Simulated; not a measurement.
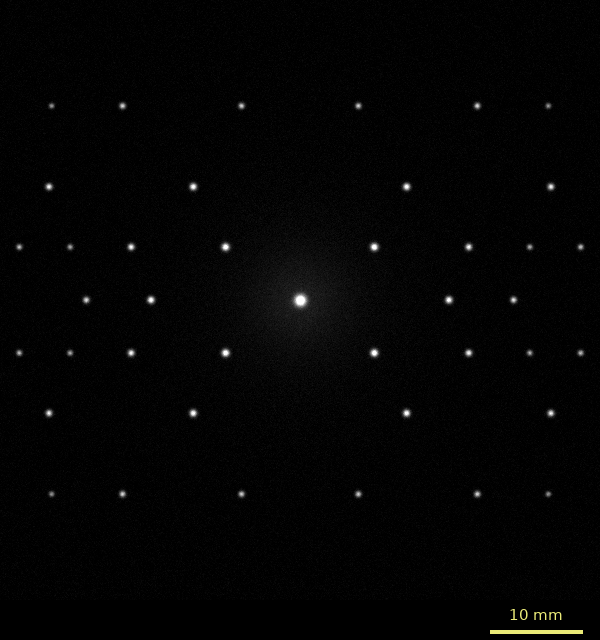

Simulated X-ray rotation photograph: Mo Kα radiation (λ = 0.7107 Å), cylindrical film of radius 28.65 mm unrolled, rotation axis vertical and normal to the beam, kinematic intensities without Lorentz or polarisation factors, the film spanning ±63° about the beam; spots down to d = 0.69 Å.

**What lattice repeat along the rotation axis do the layer lines give?**

The first layer line lies 5.8 mm from the equator, so tan ν = 0.203, sin ν = 0.199 and the period is λ/sin ν = 3.57 Å. Further lines follow at 12.4, 21.3 mm.

The crystal is C, space group Fd-3m (No. 227), a = 3.571 Å. Structure: the end point of a relaxation with DFT PBE, scalar-relativistic, plane waves, PAW.

**About which axis was it rotated?**

About [001] (or an equivalent direction), whose length in the conventional cell is 3.571 Å.

Run time: the PBE cell relaxation behind this (2 atoms in its input) took 2.5 s of wall time on one thread (processor not recorded). The program was a development build.
